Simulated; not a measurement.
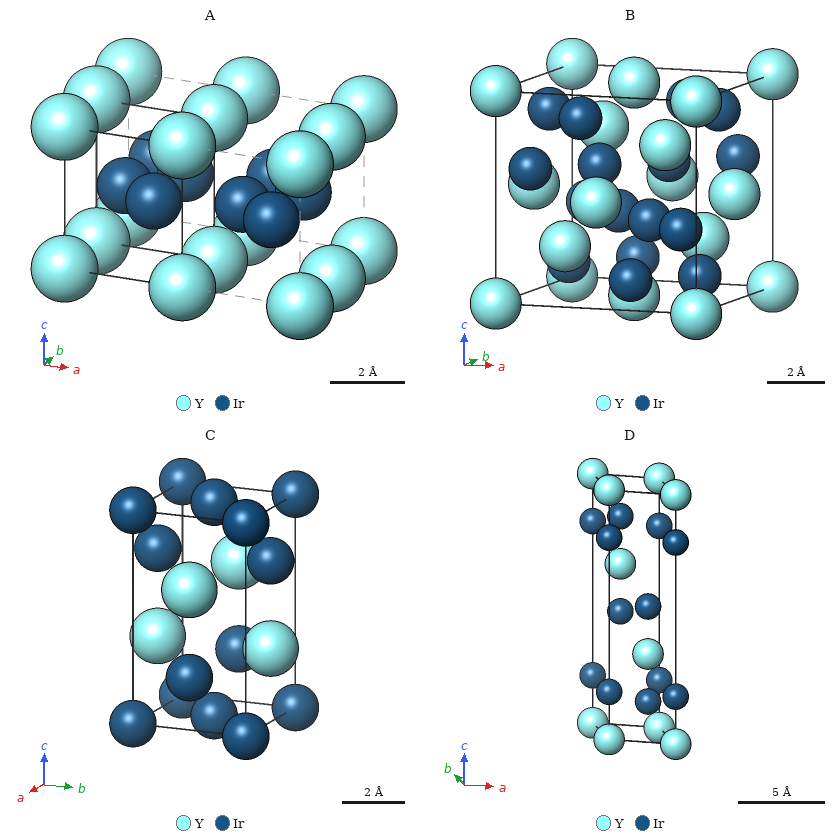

Four structures of YIr2, each relaxed to rest (conventional cells in solid outline, small ones repeated, each panel with its own scale). Method: DFT PBE, scalar-relativistic, plane waves, PAW, without spin polarisation.

### What are the structures shown?

A: AlB₂ type, P6/mmm; B: cubic Laves phase (C15, MgCu₂ type), Fd-3m; C: 6 atoms a cell on a primitive tetragonal lattice, P4/nmm; D: 9 atoms a cell on a rhombohedral (trigonal R) lattice, R-3m.

### Which of these is lowest in energy, and how far above it do the others lie?

B, then A (+256 meV/atom), C (+443 meV/atom) and D (+723 meV/atom), energies at zero smearing.

### Collect the results in a table.

| panel | structure | E − E(lowest) (meV/atom) | volume (Å³/atom) | gap (eV) |
| --- | --- | --- | --- | --- |
| B | Fd-3m | 0 | 18.1 | metal |
| A | P6/mmm | 256 | 20.6 | metal |
| C | P4/nmm | 443 | 19.2 | metal |
| D | R-3m | 723 | 23.4 | metal |

Some of these may be structure types tried for this composition rather than known phases, and the most stable form need not be among them. Gaps are taken on the k-mesh or band path of each run.

Time and hardware: 4 timed runs behind this (PBE cell relaxation; inputs of 3 to 6 atoms) took 20 to 87 s of wall time each, on one thread of Intel Xeon 6975P-C (Granite Rapids). The hosts were shared, so the times are rough. The program was a development build.
